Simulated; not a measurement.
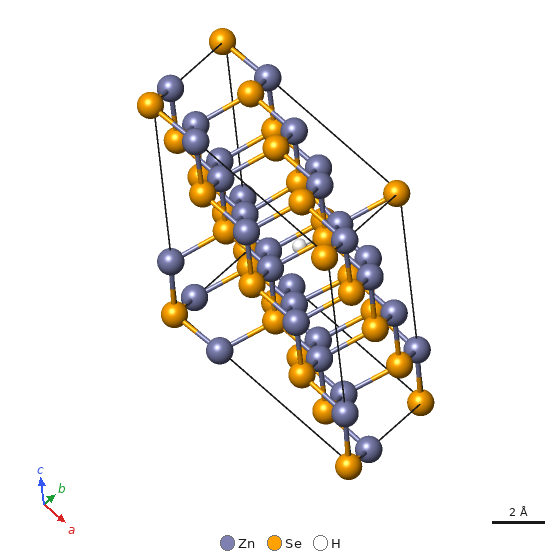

The figure gives a ball-and-stick picture of the atoms, viewed slightly off an axis. The lines enclose the supercell; boundary atoms appear with their images. The host is ZnSe, in a cell of 32 sites, and the cell is neutral.

> Which defect is modelled here, and what are its neighbours?

An interstitial hydrogen atom. It is bonded to one Zn at about 1.8 Å.

Electronic-structure method: unnamed code, DFT PBE, scalar-relativistic, plane waves, PAW. Parameters: a kinetic-energy cutoff of 420 eV, a 2×2×2 sampling of the Brillouin zone, Gaussian smearing of 0.01 eV, collinear spins.

> Is there a net spin in the supercell?

Yes, 1.0 μB in the cell.

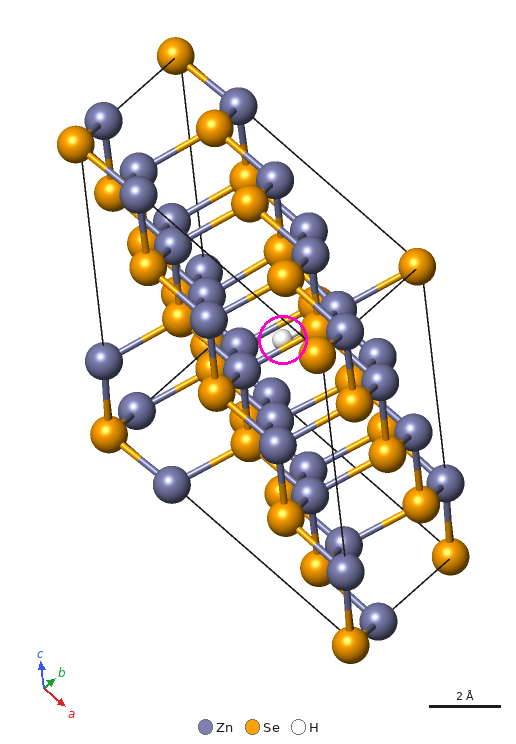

The same cell with a ring at the defect's site.

The atoms were relaxed in the host's cell with DFT PBE, scalar-relativistic, plane waves, PAW.

Run time: the PBE relaxation behind this (33 atoms in its input) took 4.1 min of wall time on 4 threads of Intel Xeon 6975P-C (Granite Rapids), with a peak memory of 4.3 GiB. The machine was shared, so the time is rough. The program was a development build.
